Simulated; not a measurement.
CaHCl: band-structure calculation (part 2 of 2)

Continued. System: CaHCl (P4/nmm, 6 atoms in the cell). Method: DFT, PBE, PAW with the program's default frozen-core files, scalar-relativistic, no spin polarisation; cutoff 420 eV, 7×7×4 k-mesh, Fermi–Dirac smearing of 0.02 eV. The structure derives from an entry of the Crystallography Open Database. It belongs to a series of runs on one base structure; here: PAW files in place of LAPW.

**File rho_z.tsv**
```
# z_ang	rho[e/angstrom^3]
# format = dft-planar-average/11
# lattice	3.851000000	0.000000000	0.000000000
# lattice	0.000000000	3.851000000	0.000000000
# lattice	0.000000000	0.000000000	6.861000000
# sites	6
# site	20	0.000000000	1.925500000	1.001706000
# site	20	1.925500000	0.000000000	5.859294000
# site	1	0.000000000	0.000000000	0.000000000
# site	1	1.925500000	1.925500000	0.000000000
# site	17	0.000000000	1.925500000	4.768395000
# site	17	1.925500000	0.000000000	2.092605000
0.000000	2.722226e-1
0.142937	2.713300e-1
0.285875	2.860466e-1
0.428812	3.379453e-1
0.571750	4.242130e-1
0.714688	5.208773e-1
0.857625	5.976575e-1
1.000563	6.358369e-1
1.143500	6.309086e-1
1.286437	5.897014e-1
1.429375	5.304148e-1
1.572312	4.739716e-1
1.715250	4.281188e-1
1.858187	3.903484e-1
2.001125	3.607131e-1
2.144062	3.428495e-1
2.287000	3.323414e-1
2.429937	3.128029e-1
2.572875	2.704051e-1
2.715812	2.098788e-1
2.858750	1.499387e-1
3.001688	1.037199e-1
3.144625	7.327134e-2
3.287562	5.643794e-2
3.430500	5.111951e-2
3.573438	5.643794e-2
3.716375	7.327134e-2
3.859312	1.037199e-1
4.002250	1.499387e-1
4.145187	2.098788e-1
4.288125	2.704051e-1
4.431063	3.128029e-1
4.574000	3.323414e-1
4.716938	3.428495e-1
4.859875	3.607131e-1
5.002812	3.903484e-1
5.145750	4.281188e-1
5.288687	4.739716e-1
5.431625	5.304148e-1
5.574562	5.897014e-1
5.717500	6.309086e-1
5.860437	6.358369e-1
6.003375	5.976575e-1
6.146312	5.208773e-1
6.289250	4.242130e-1
6.432187	3.379453e-1
6.575125	2.860466e-1
6.718062	2.713300e-1
```

**File v_z.tsv**
```
# z_ang	v_es[eV]	v_tot[eV]
# format = dft-planar-average/11
# xc	pbe
# density_cutoff_ev	1680
# datasets	Ca=:simpson_from_first_knot:soft	H=:simpson_from_first_knot:soft	Cl=:simpson_from_first_knot:soft
# lattice	3.851000000	0.000000000	0.000000000
# lattice	0.000000000	3.851000000	0.000000000
# lattice	0.000000000	0.000000000	6.861000000
# sites	6
# site	20	0.000000000	1.925500000	1.001706000
# site	20	1.925500000	0.000000000	5.859294000
# site	1	0.000000000	0.000000000	0.000000000
# site	1	1.925500000	1.925500000	0.000000000
# site	17	0.000000000	1.925500000	4.768395000
# site	17	1.925500000	0.000000000	2.092605000
0.000000	2.664053e0	-6.859437e0
0.142937	2.871904e0	-6.635319e0
0.285875	3.133026e0	-6.534482e0
0.428812	2.784273e0	-7.100605e0
0.571750	1.681454e0	-8.305068e0
0.714688	4.947472e-1	-9.701331e0
0.857625	-4.356285e-1	-1.081944e1
1.000563	-9.276008e-1	-1.148347e1
1.143500	-9.462952e-1	-1.163378e1
1.286437	-7.042017e-1	-1.147482e1
1.429375	-5.262706e-1	-1.130219e1
1.572312	-4.266477e-1	-1.108982e1
1.715250	-3.047098e-1	-1.079823e1
1.858187	-1.042711e-1	-1.035894e1
2.001125	2.351111e-1	-9.787736e0
2.144062	8.488823e-1	-8.825435e0
2.287000	1.860289e0	-7.410573e0
2.429937	3.259080e0	-5.375630e0
2.572875	4.966707e0	-3.073386e0
2.715812	6.796375e0	-7.509680e-1
2.858750	8.407099e0	1.544870e0
3.001688	9.475122e0	3.169293e0
3.144625	1.006173e1	4.189989e0
3.287562	1.037214e1	4.797746e0
3.430500	1.046625e1	4.976622e0
3.573438	1.037214e1	4.797746e0
3.716375	1.006173e1	4.189989e0
3.859312	9.475122e0	3.169293e0
4.002250	8.407099e0	1.544870e0
4.145187	6.796375e0	-7.509680e-1
4.288125	4.966707e0	-3.073386e0
4.431063	3.259080e0	-5.375630e0
4.574000	1.860289e0	-7.410573e0
4.716938	8.488823e-1	-8.825435e0
4.859875	2.351111e-1	-9.787736e0
5.002812	-1.042711e-1	-1.035894e1
5.145750	-3.047098e-1	-1.079823e1
5.288687	-4.266477e-1	-1.108982e1
5.431625	-5.262706e-1	-1.130219e1
5.574562	-7.042017e-1	-1.147482e1
5.717500	-9.462952e-1	-1.163378e1
5.860437	-9.276008e-1	-1.148347e1
6.003375	-4.356285e-1	-1.081944e1
6.146312	4.947472e-1	-9.701331e0
6.289250	1.681454e0	-8.305068e0
6.432187	2.784273e0	-7.100605e0
6.575125	3.133026e0	-6.534482e0
6.718062	2.871904e0	-6.635319e0
```

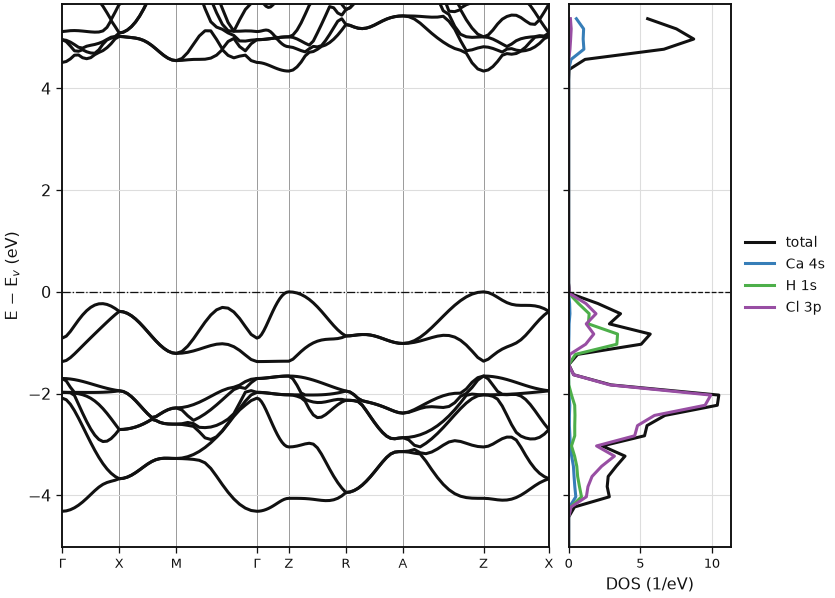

Fig. 1: Band structure along Γ–X–M–Γ–Z–R–A–Z–X and density of states (projected on Löwdin-orthogonalised atomic shells), with energies from the valence-band top. There is a gap of 4.34 eV on this path, direct, at Z.

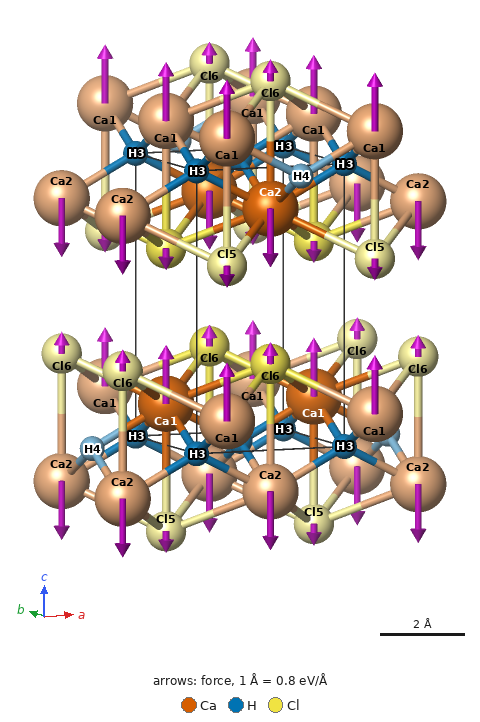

Fig. 2: Forces on the atoms as pink arrows (ball-and-stick view of the cell of the calculation, seen slightly off an axis; neighbours outside the cell are drawn fainter; atoms are numbered from 1 in the order of the input). The largest act on Ca1, Ca2 (1.14 eV/Å); Cl5, Cl6 (0.42 eV/Å). The geometry is not a stationary point of this energy.

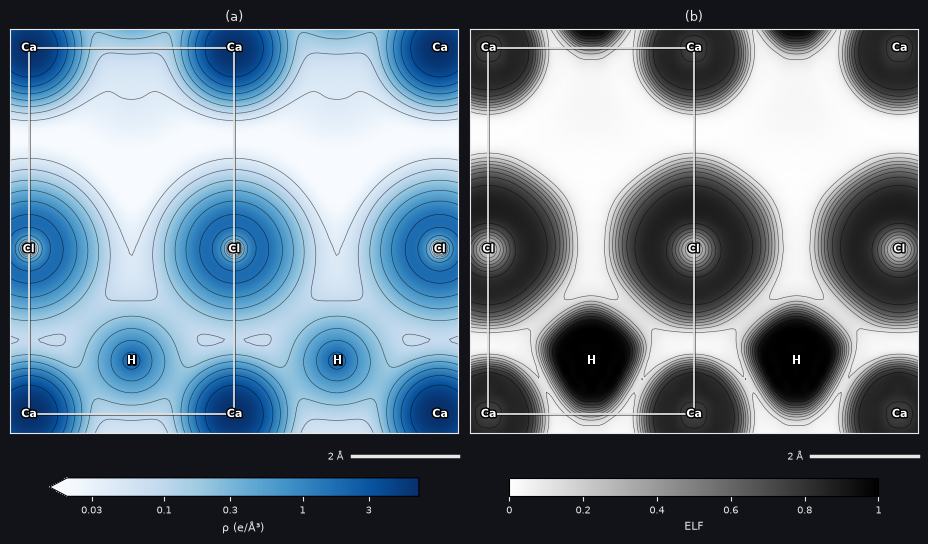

Fig. 3: (a) valence electron density; (b) electron localisation function on the (100) plane of the conventional cell. The plane passes through Ca, H and Cl nuclei. Ca–H (2.17 Å): the density is about 0.29 e/Å³ at the midpoint, with its minimum of 0.22 e/Å³ about 1.2 Å from Ca; the ELF climbs to about 1 towards the hydrogen, as it does in any bond to H. Away from the nuclei the density in this plane falls to 0.01 e/Å³ at its lowest. The strong features right at Ca lie inside the PAW spheres (semicore, d or f shells) and say nothing about bonding. The fields are those of the smooth PAW valence density.

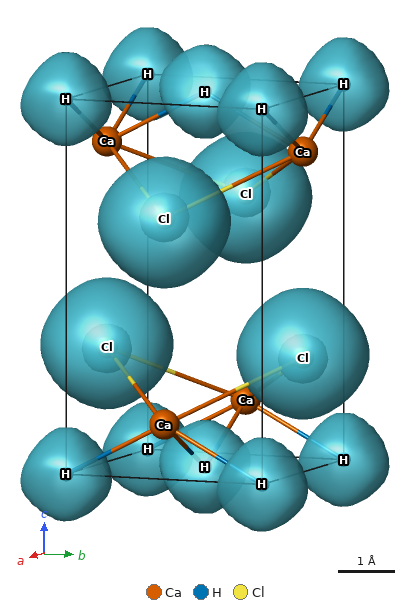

Fig. 4: Isosurface of the ELF at 0.75 (cyan), seen slightly off an axis. Core shells and regions of very low density are left out. Sticks mark near contacts. The outline is the cell set on symmetry axes. Profiles from the grid: Ca–H (2.17 Å): the ELF climbs to about 1 towards the hydrogen. Ca–Cl (2.93 Å): the ELF peaks at about 0.85 in the valence shell of Cl, 0.8 Å from its nucleus, and drops to about 0.05 between the two atoms (a closed-shell, largely ionic contact).

The run was set up as follows.

**Input**
```yaml
crystal:
  lattice:
    - [3.851, 0.0, 0.0]
    - [0.0, 3.851, 0.0]
    - [0.0, 0.0, 6.861]
  atoms:
    - { symbol: Ca, position: [0.0, 0.5, 0.146] }
    - { symbol: Ca, position: [0.5, 0.0, 0.854] }
    - { symbol: H, position: [0.0, 0.0, 0.0] }
    - { symbol: H, position: [0.5, 0.5, 0.0] }
    - { symbol: Cl, position: [0.0, 0.5, 0.695] }
    - { symbol: Cl, position: [0.5, 0.0, 0.305] }
kpoints:
  mp_grid: { grid: [7, 7, 4] }
  band_path:
    path:
      - [0.0, 0.0, 0.0]
      - [0.0, 0.5, 0.0]
      - [0.5, 0.5, 0.0]
      - [0.0, 0.0, 0.0]
      - [0.0, 0.0, 0.5]
      - [0.0, 0.5, 0.5]
      - [0.5, 0.5, 0.5]
      - [0.0, 0.0, 0.5]
      - [0.0, 0.5, 0.0]
    npoints: 14
scf:
  occupations: { method: fermi_dirac, width: 0.02 }
hamiltonian:
  xc: pbe
  pseudopotentials: { kind: paw }
output:
  forces: true
  stress: true
  eigenvalues: true
  efg: { contact_densities: true }
  populations: true
  bader: true
  dos: { projected: true, de: 0.2, e_range: [-14, 8] }
  write_density: true
  write_potential: true
  elf: true
  volumetric_format: npy
```

Launched with:
```bash
dft run input.yaml --threads 2 --pin off --max-ram 6144MiB --backend cpu --events-out ev --progress --plain --runs-dir out
```

**Summary**

```json
{"quantity": "outcome", "value": "converged"}
{"quantity": "space group (tolerance 0.01 Å)", "value": "P4/nmm (129)"}
{"quantity": "electrons treated", "value": "36"}
{"quantity": "free energy", "value": "−5833.0164 eV"}
{"quantity": "Fermi energy", "value": "6.998 eV"}
{"quantity": "gap on the k-point mesh", "value": "4.34 eV"}
{"quantity": "pressure", "value": "4.02 GPa"}
{"quantity": "field gradient V_zz (10²¹ V/m²)", "value": "Ca 2.53, Ca 2.53, H −0.17, H −0.17, Cl −1.32, Cl −1.32"}
{"quantity": "largest force (length of the vector)", "value": "1.145 eV/Å"}
{"quantity": "hardware", "value": "2 threads of Arm Neoverse V1, 24 GiB of memory available, shared host"}
{"quantity": "wall time", "value": "18 s (CPU time 36 s)"}
{"quantity": "peak memory", "value": "0.43 GiB"}
```
